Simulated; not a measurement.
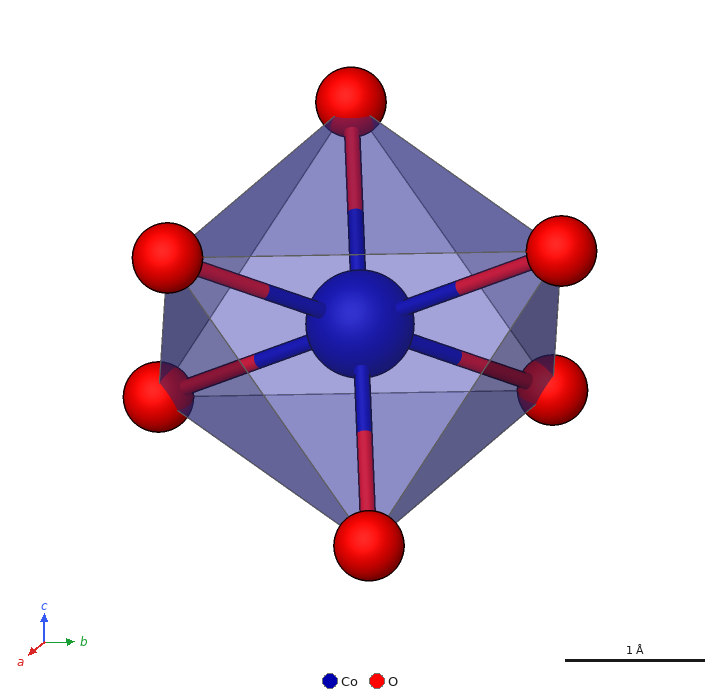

Coordination of Co in CoPtO2 (R-3m). Continuous shape measures are computed against ideal polyhedra (0 is ideal; above about 3 the distortion is strong). The structure is a calculation's input; it may be strained or unrelaxed.

What geometry does the central atom have?

CoO6: a slightly distorted octahedron (coordination number 6, S = 0.67; next best trigonal prism, S = 16.5).

Does the central atom sit at the centroid of its ligands?

Yes, to within 0.01 Å; the site symmetry is -3m.

How long are the bonds?

6 × Co–O 1.91 Å. The next neighbour, not counted, lies at 2.85 Å.

Timing: the PBE single point behind this was stopped at its time limit after 11 min of wall time on 4 threads of AMD EPYC 7R43 (Zen 3). Shared host; development build.
